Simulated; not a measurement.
System LuN (space group Fm-3m, No. 225); source of the atomic positions: coordinates from a relaxation with the program, DFT PBE, scalar-relativistic, plane waves, PAW.

```cif
data_structure
_symmetry_space_group_name_H-M 'Fm-3m'
_symmetry_Int_Tables_number 225
_cell_length_a 4.7624
_cell_length_b 4.7624
_cell_length_c 4.7624
_cell_angle_alpha 90.000
_cell_angle_beta 90.000
_cell_angle_gamma 90.000
_cell_volume 108.01
loop_
_atom_site_label
_atom_site_type_symbol
_atom_site_symmetry_multiplicity
_atom_site_Wyckoff_symbol
_atom_site_fract_x
_atom_site_fract_y
_atom_site_fract_z
_atom_site_occupancy
Lu1 Lu 4 a 0.00000 0.00000 0.00000 1
N1 N 4 b 0.50000 0.00000 0.00000 1
```

Bonds are taken as Lu–N below 2.7 Å. Atoms with one bond or none are removed and atoms with two bonds are replaced by edges, until no such atom is left.

Derive the underlying net.

The result is a uninodal 6-connected, three-periodic net: Lu and N are 6-connected nodes. It is the pcu net, known from NaCl, ReO3 and the B-X framework of perovskite. It is a single net, without interpenetration.

```
    node  links  point symbol  coordination sequence
Lu and N      6        4¹²·6³         6 18 38 66 102
```

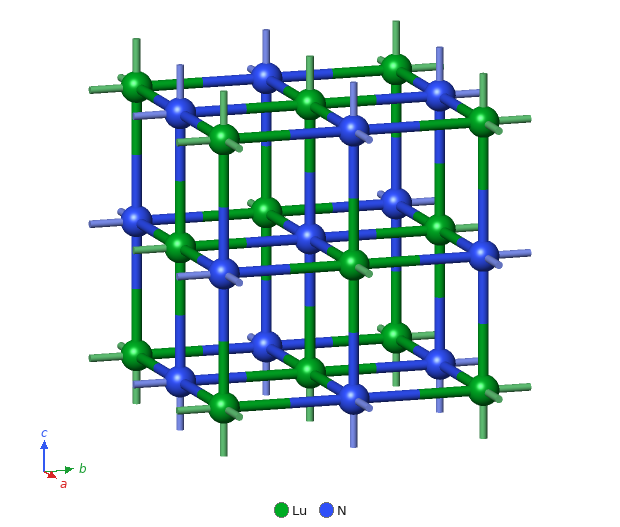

Nodes are coloured by element. Short stubs are edges that leave the cut-out.

Cost: the PBE cell relaxation behind this (2 atoms in its input) took 35 s of wall time on one thread of Arm Neoverse V1, with a peak memory of 0.41 GiB. Launch command: `dft run input.yaml --threads 1 --pin off --max-ram 2048MiB --backend cpu --events-out ev --progress --plain --runs-dir out`. The host was shared, so the time is rough. The program was a development build.
